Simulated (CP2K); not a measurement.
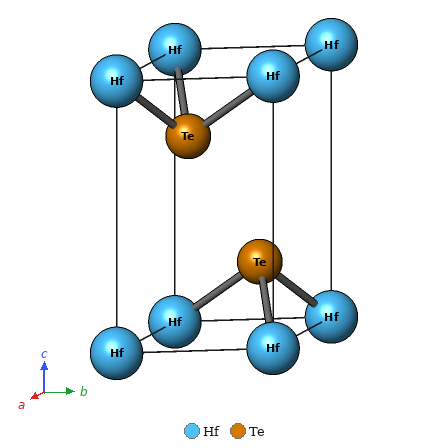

System: HfTe₂, space group P-3m1 (No. 164). The picture shows the conventional cell.

The given structure:
```cif
data_structure
_symmetry_space_group_name_H-M 'P 1'
_symmetry_Int_Tables_number 1
_cell_length_a 3.9924
_cell_length_b 3.9924
_cell_length_c 7.0324
_cell_angle_alpha 90.000
_cell_angle_beta 90.000
_cell_angle_gamma 120.000
_cell_volume 97.07
loop_
_atom_site_label
_atom_site_type_symbol
_atom_site_fract_x
_atom_site_fract_y
_atom_site_fract_z
_atom_site_occupancy
Hf1 Hf 0.00000 0.00000 0.00000 1
Te1 Te 0.66667 0.33333 0.75270 1
Te2 Te 0.33333 0.66667 0.24730 1
```

Computed with CP2K 2026.2: DFT in Gaussian orbitals with a plane-wave density, no spin polarisation; energies at scaled volumes of the given cell, shape and fractions fixed, counted from the fit's minimum, third-order Birch-Murnaghan fit. Level: PBEsol.

```
         setting                                                                                                                         value
          k mesh                                                                                                                         8×8×4
     occupations                                                                                                                   Fermi–Dirac
  smearing width                                                                                                                       0.05 eV
      potentials                                                                                                   GTH PBE with UZH TZVP basis
  density cutoff                                                                                                                       6123 eV
program settings  ngrids 5, basis sets Hf TZVP-MOLOPT-PBE-GTH-q12, basis sets Te TZVP-MOLOPT-PBE-GTH-q6, cutoff ry 450 Ry, rel cutoff ry 60 Ry
```

What does the calculation give for the energy and pressure against volume? The volume takes the values 30.42, 31.06, 31.71, 32.36, 33.00, 33.65, 34.30 Å³/atom.

A third-order Birch–Murnaghan fit gives V0 = 31.84 Å³/atom, B0 = 63 GPa and B′ = 4.0. The energy is 13.52 meV/atom at volume 30.42 Å³/atom and 32.92 meV/atom at 34.30 Å³/atom; the lowest computed point is at volume 31.71 Å³/atom (0.11 meV/atom), in a single well. The pressure falls from 3.15 GPa at volume 30.42 Å³/atom to −4.03 GPa at 34.30 Å³/atom, and changes sign near 31.85 Å³/atom.

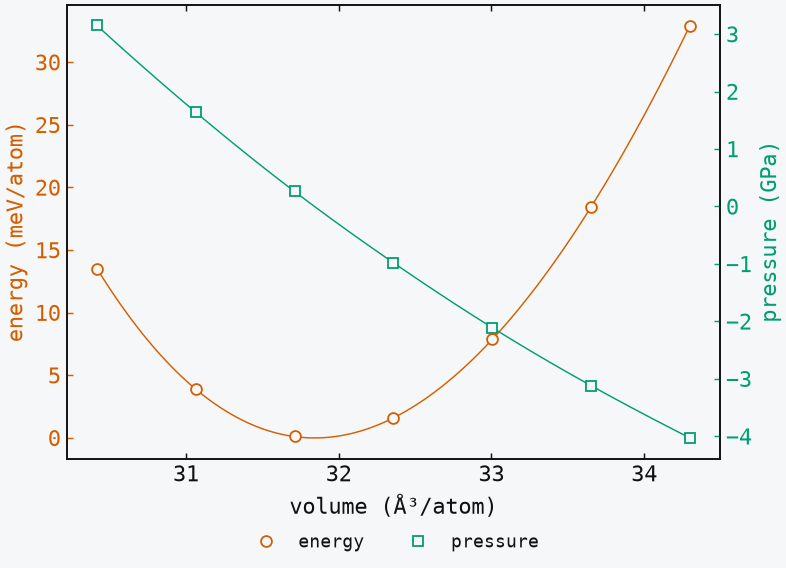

Note: shape and atomic fractions are frozen while scaling, which makes layered, chain and framework solids too stiff.

Run time: the PBEsol equation of state behind this (3 atoms in its input) needed 2.2 min of wall time on one thread of Arm Neoverse V2. The host was shared, so the time is rough.
